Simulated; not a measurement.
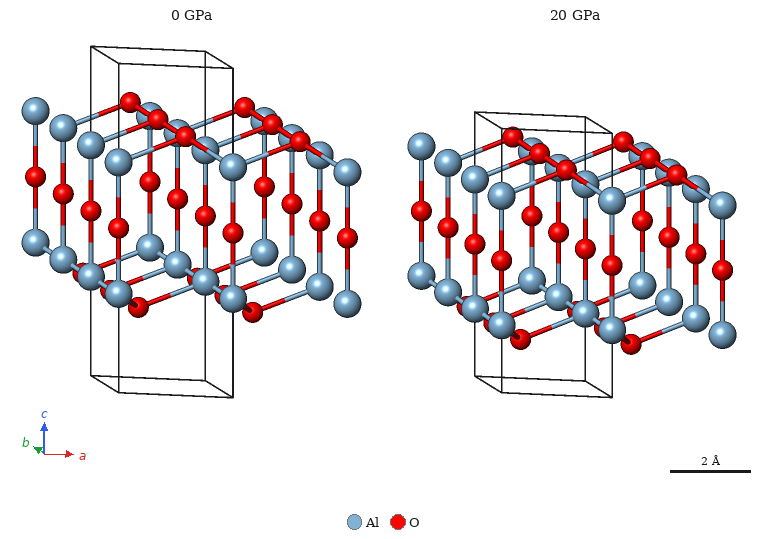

Crystalline Al2O3 (set up in P-3m1), relaxed (cell and atoms) at several target pressures. The picture shows the first and the last member. Style: ball-and-stick. Shown: the cell of the calculation, repeated 2 × 3 × 1 with one cell outlined, slightly off an axis.

Computed with an electronic-structure code: PBE, built-in PAW. Set-up: plane-wave cutoff 420 eV; k-point mesh 7 × 7 × 3; occupations fermi-dirac; smearing width 0.05 eV; no spin polarisation; cell and atoms relaxed; force threshold 0.01 eV/Å.

```csv
pressure (GPa),volume (Å³/atom),a (Å),c (Å)
0,13.212,3.013,8.403
2,?,?,?
5,11.118,2.981,7.223
10,10.564,2.955,6.987
20,9.885,2.909,6.742
```

> Fill in the missing row.

Murnaghan's form V = V₀(1 + B′P/B₀)^(−1/B′), with V₀ = 13.212 Å³ from the row at zero pressure, fits the other rows with B₀ = 10.3 GPa and B′ = 10.69 (largest miss 0.040 Å³). At 2 GPa it gives 13.212 × (1 + 10.69 × 2/10.3)^(−1/10.69) = 11.894 Å³ per atom. The calculation gives 11.726 Å³/atom (a = 2.999 Å, c = 7.527 Å). The estimate is 0.168 Å³/atom too high. From the first member to the last: Al–O 1.838 → 1.784 Å, Al–O 1.678 → 1.650 Å.

The whole series:

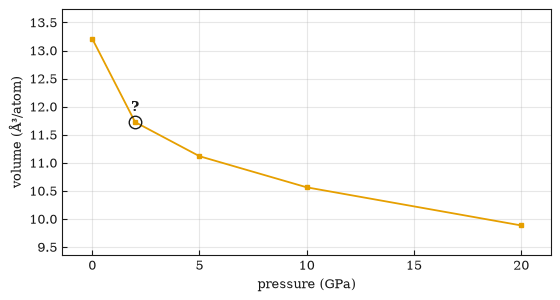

Whether another phase lies lower wasn't checked.

Limits of the set-up: without a dispersion correction the spacing of layers or molecules that only dispersion holds together is unreliable.

Timing: 5 timed runs behind this (PBE cell relaxation; inputs of 5 atoms) needed 6.6 to 21 s of wall time each (median 9.1 s), on 2 threads of Arm Neoverse V1. Launch command: `dft run input.yaml --threads 2 --pin off --max-ram 5632MiB --backend cpu --events-out ev --progress --plain --runs-dir out`. The hosts were shared with other jobs. The program was a development build.
